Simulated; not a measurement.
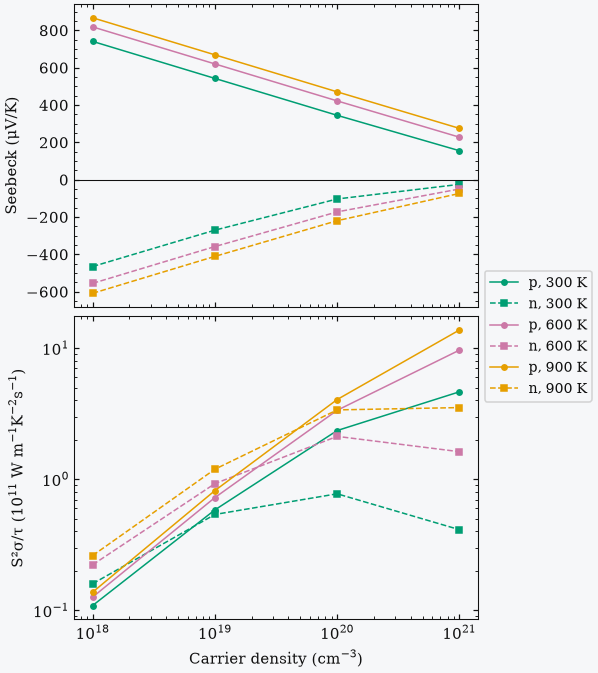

Seebeck coefficient and power factor over the relaxation time against doping (rigid bands, constant relaxation time).

Input of the run:

```
crystal:
  lattice:
    - [0.0, 2.2015871054, 2.2015871054]
    - [2.2015871054, 0.0, 2.2015871054]
    - [2.2015871054, 2.2015871054, 0.0]
  atoms:
    - { symbol: Al, position: [0.0, 0.0, 0.0] }
    - { symbol: "N", position: [0.75, 0.75, 0.75] }
basis:
  ecutwfc: 420
kpoints:
  mp_grid: { grid: [10, 10, 10] }
hamiltonian:
  xc: pbe
scf:
  occupations: { method: gaussian, width: 0.02 }
output:
  eigenvalues: true
  states_by_energy: {}
checkpoint:
  read: start.run
  write: ck
  compress: false
  write_wavefunctions: false
  write_every: 100000
```

Launched with:
```bash
dft run input.yaml --threads 1 --pin off --max-ram 3072MiB --backend cpu --events-out ev --progress --plain --runs-dir out
```

What are the Seebeck coefficients at 300 K and 10¹⁹ cm⁻³, and what do they say about the bands?

Answer. At 300 K and 10¹⁹ cm⁻³ the Seebeck coefficient is 542 μV/K for holes and −270 μV/K for electrons; the larger size for holes shows the larger density-of-states mass of the valence band.

Which case has the largest power factor over τ?

Answer. The largest power factor over τ is for p type at 10²¹ cm⁻³ and 900 K, about 14 × 10¹¹ W m⁻¹ K⁻² s⁻¹.

How does the Seebeck coefficient move with doping and temperature?

Answer. At 300 K it goes from 741 to 155 μV/K for holes and from −465 to −25 μV/K for electrons between 10¹⁸ cm⁻³ and 10²¹ cm⁻³, so its size falls as carriers are added. At 10¹⁹ cm⁻³ the hole value goes from 542 to 669 μV/K on heating to 900 K.

The bands are interpolated from a finite k mesh, so the values are approximate.

Timing: the run behind this (2 atoms in its input, 2 SCF iterations) took 47 s of wall time on one thread of AMD EPYC 9R45 (Zen 5), with a peak memory of 0.81 GiB. The host was shared, and the program was a development build.
